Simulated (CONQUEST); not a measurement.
## Energy of NbTe$_{2}$ along an even scaling of the cell

System: NbTe$_{2}$ (P-3m1, 6 atoms in the cell).
Method: Kohn-Sham DFT of a periodic cell, PBEsol, PseudoDojo NC PBEsol, no spin polarisation (CONQUEST 1.3).

The 6 runs differ only in the geometry, by an even scaling of the cell at fixed fractional positions. The structure derives from a Materials Project entry.

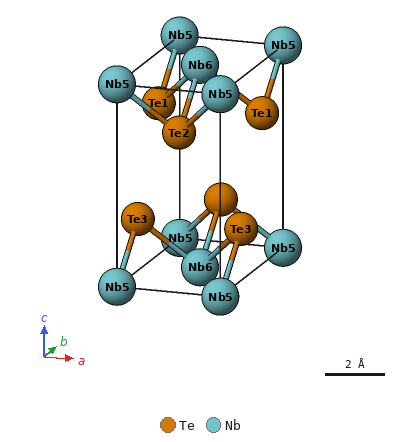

Figure 1. The structure of run 4 (ball-and-stick view of the cell of the calculation, seen slightly off an axis; atoms are numbered from 1 in the order of the input).

**Input of run 4**
```
IO.Title NbTe2
IO.Coordinates coords.dat
IO.FractionalAtomicCoords T
IO.Iprint 2
IO.Iprint_init 1
General.NumberOfSpecies 2
General.PseudopotentialType hamann
AtomMove.TypeOfRun static
AtomMove.FullStress T
Grid.PointsAlongX 36
Grid.PointsAlongY 64
Grid.PointsAlongZ 72
DM.SolutionMethod diagon
Diag.MPMesh T
Diag.GammaCentred T
Diag.MPMeshX 7
Diag.MPMeshY 4
Diag.MPMeshZ 4
Diag.kT 0.00183747
minE.SCTolerance 1e-6
SC.MaxIters 100
IO.AtomChargeOutput T
%block ChemicalSpeciesLabel
1 127.600 Te
2 92.910 Nb
%endblock
```

Command:
```bash
OMP_NUM_THREADS=1 Conquest
```

Lattice vectors (Å) and fractional positions of run 4:
```
   3.720464    0.000000    0.000000
   0.000000    6.444033    0.000000
   0.000000    0.000000    7.148266
Te  0.000000  0.666667  0.745632
Te  0.500000  0.166667  0.745632
Te  0.000000  0.333333  0.254368
Te  0.500000  0.833333  0.254368
Nb  0.000000  0.000000  0.000000
Nb  0.500000  0.500000  0.000000
```

Run 2 has the same physical settings and fractional positions; its lattice vectors (Å) are:
```
   3.670181    0.000000    0.000000
   0.000000    6.356941    0.000000
   0.000000    0.000000    7.051656
```

**Results, with one run withheld**

| run | volume per atom (Å³) | free energy per atom, from the lowest run given (meV) | pressure (GPa) |
| --- | --- | --- | --- |
| 1 | 26.849 | 6.46 | 2.88 |
| 2 | 27.421 | ? | ? |
| 3 | 27.992 | 0.00 | −0.91 |
| 4 | 28.563 | 6.11 | −2.54 |
| 5 | 29.134 | 17.61 | −3.98 |
| 6 | 29.706 | 33.84 | −5.09 |

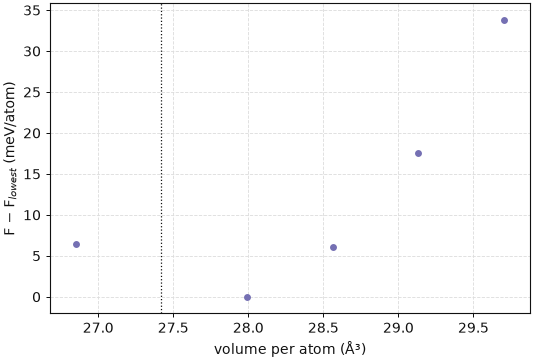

Figure 2. Free energy per atom of the runs given; the dotted line marks run 2.

Estimate the energy of run 2 from the others.

A cubic polynomial in V^(−2/3) (the Birch–Murnaghan form), fitted to the 5 runs given, misses them by at most 0.02 meV per atom. With x = V^(−2/3) − 0.10738 Å⁻², it reads F = 4.0577 − 5246.6 x + 1.387e+06 x² + 4.2941e+06 x³ (meV per atom). At run 2 it gives −0.15 meV per atom, and the run itself gives −0.11. The slope of the fit gives a pressure −dF/dV of 0.87 GPa there, and the run prints 0.86 GPa. The fit has its minimum at 27.691 Å³ per atom, where V d²F/dV² gives 86.6 GPa. Cell shape and fractional positions are held, so this is the stiffness under even scaling; the relaxed bulk modulus wasn't computed and can be far lower in a crystal of layers, chains or molecules like this one.

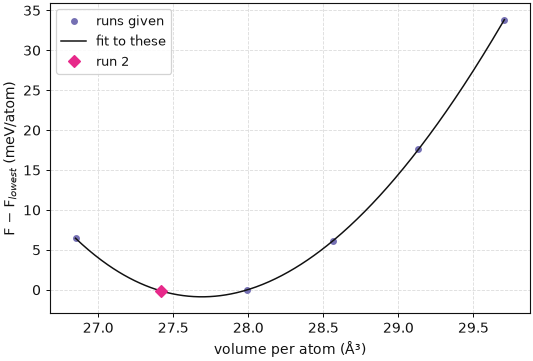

Figure 3. The fit and the withheld run.

**Some lines of the output (run 2)**
```
[...]
          DFT Total Energy                 :      -542.930684189234398 Ha
          Free Energy (E-TS)               :      -543.242039163873073 Ha
          DFT Total Energy                 :      -543.237254776650616 Ha
          Free Energy (E-TS)               :      -543.240932071812722 Ha
          DFT Total Energy                 :      -543.238897197548113 Ha
          Free Energy (E-TS)               :      -543.240839476727956 Ha
          DFT Total Energy                 :      -543.239378903240777 Ha
          Free Energy (E-TS)               :      -543.240838757658935 Ha
          DFT Total Energy                 :      -543.239380436154761 Ha
          Free Energy (E-TS)               :      -543.240838407593969 Ha
          DFT Total Energy                 :      -543.239379841256095 Ha
      | Free Energy as E-TS      =      -543.240838407593969 Ha
      |* DFT total energy        =      -543.239379841256095 Ha
    force: Average pressure:      0.86153611 GPa
```

Notes: With a small basis of atomic orbitals these values can differ much from converged plane-wave results.

Timing: 6 timed runs behind this (PBEsol equation of state) took 2.2 to 2.6 min of wall time each (median 2.5 min), on one thread of Intel Xeon Platinum 8259CL (Skylake/Cascade Lake). The hosts were shared with other jobs.
